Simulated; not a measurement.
# AlPt: what the fields show

```
Al Pt
1.0
     4.86850    0.00000    0.00000
     0.00000    4.86850    0.00000
     0.00000    0.00000    4.86850
Al Pt
4 4
Direct
  0.84302 0.84302 0.84302
  0.65698 0.15698 0.34302
  0.34302 0.65698 0.15698
  0.15698 0.34302 0.65698
  0.17770 0.17770 0.17770
  0.32230 0.82230 0.67770
  0.67770 0.32230 0.82230
  0.82230 0.67770 0.32230
```

Space group P2₁3; a cell that goes back to a database of computed crystals (as listed there, or changed since), not necessarily the ambient phase; not relaxed (largest force 1.8 eV/Å); computed pressure about 4 GPa in this cell.

Computed with DFT PBEsol, scalar-relativistic, plane waves, PAW.

The density is the valence pseudo-density of a PAW calculation; it isn't the true density close to the nuclei.

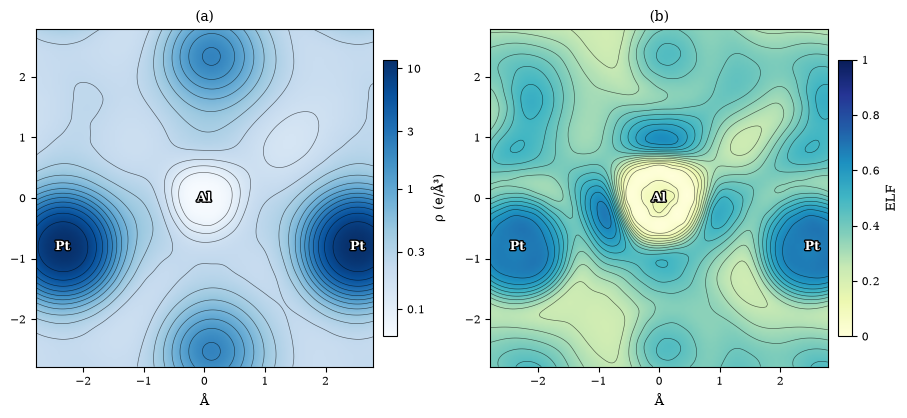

Figure 1. (a) valence charge density (pseudo); (b) electron localisation function on the (010) plane of the conventional cell.

**Describe what can be read from this map.**

Atoms in the plane: Al and Pt.
Atoms just off the plane (Al, 0.9 Å away and Pt, 0.8 Å away) can leave unmarked features too.
Al–Pt (2.47 Å): ρ is about 0.53 e/Å³ halfway; the ELF is about 0.55 at the midpoint.
Al–Pt (2.66 Å): ρ at the midpoint is about 0.36 e/Å³; the ELF is about 0.45 at the midpoint.
Between the atoms the lowest density in this plane is 0.15 e/Å³.
The features right at Pt lie inside the PAW spheres, where the map follows smoothed inner orbitals and isn't to be read closely.

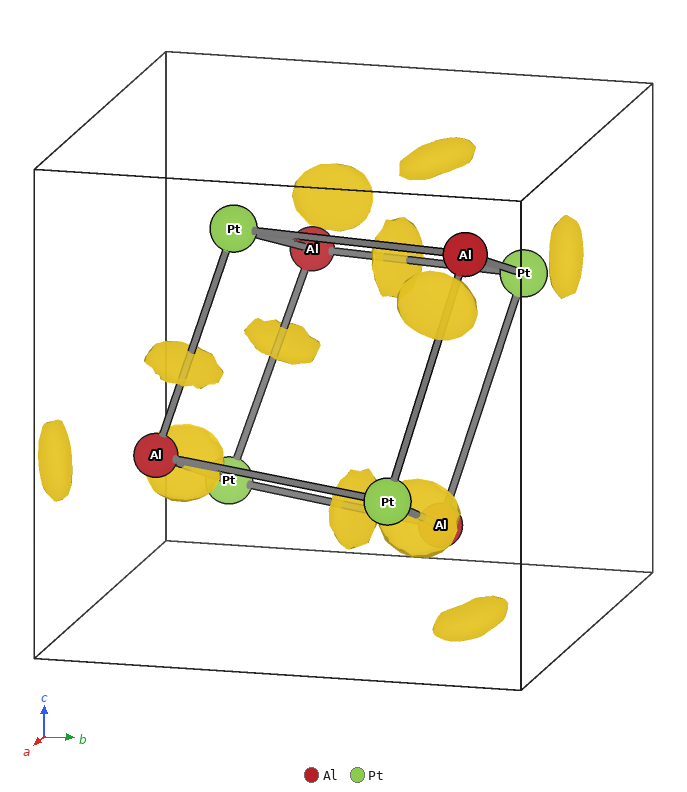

Figure 2. Isosurface of the ELF at 0.6 (yellow), seen slightly off an axis. Core shells and regions of very low density are left out. Sticks mark near contacts.

**Identify the bonds, lone pairs and shells in this picture.**

The surface consists of twelve regions between bonded Al–Pt atoms, counted in one cell of 8 atoms. Any copies at cell faces, edges or corners count once.

**Metal or insulator at this level of theory?**

It is gapless in this calculation (a metal or semimetal).

Run time: the PBEsol single point behind this (8 atoms in its input) took 28 s of wall time on 2 threads of Arm Neoverse N1, with a peak memory of 0.47 GiB. The command was `dft run input.yaml --threads 2 --pin off --max-ram 5120MiB --backend cpu --events-out ev --progress --plain --runs-dir out`. The host was shared, and the program was a development build.
